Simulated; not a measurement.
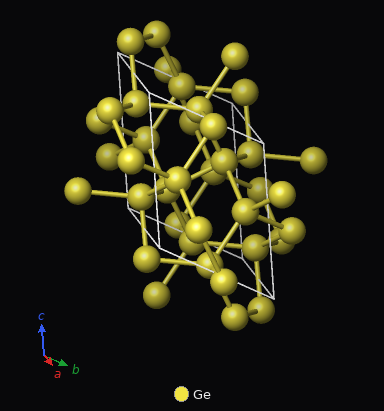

The figure gives a ball-and-stick picture of the atoms, viewed slightly off an axis. The conventional unit cell is outlined; an atom on or near a face, edge or corner is repeated at each equivalent position. Every bond is drawn to its end, so some atoms lie outside the box.

Ge, space group P-1 (No. 2), a = 6.01 Å, b = 6.01 Å, c = 6.01 Å, α = 109.47°, β = 109.47°, γ = 109.47°.

The calculation: DFT PBEsol, scalar-relativistic, plane waves, PAW, with 420 eV cutoff, k-points about 0.16 Å⁻¹ apart, Gaussian smearing of 0.15 eV, no spin polarisation.

> How large a gap does the method give, if there is one?

No gap: in this calculation bands cross the Fermi level.

> What is the computed pressure?

The computed pressure is 0.2 GPa (compressed: it would expand).

The initial geometry was a structure listed in the Materials Project. The cell was then strained or its atoms displaced on purpose. It was run through an electronic-structure code as a DFT input.

Run time: the PBEsol single point behind this (8 atoms in its input) took 28 s on 2 threads of AMD EPYC 9R45 (Zen 5), with a peak memory of 1.9 GiB. The host was shared, and the program was a development build.
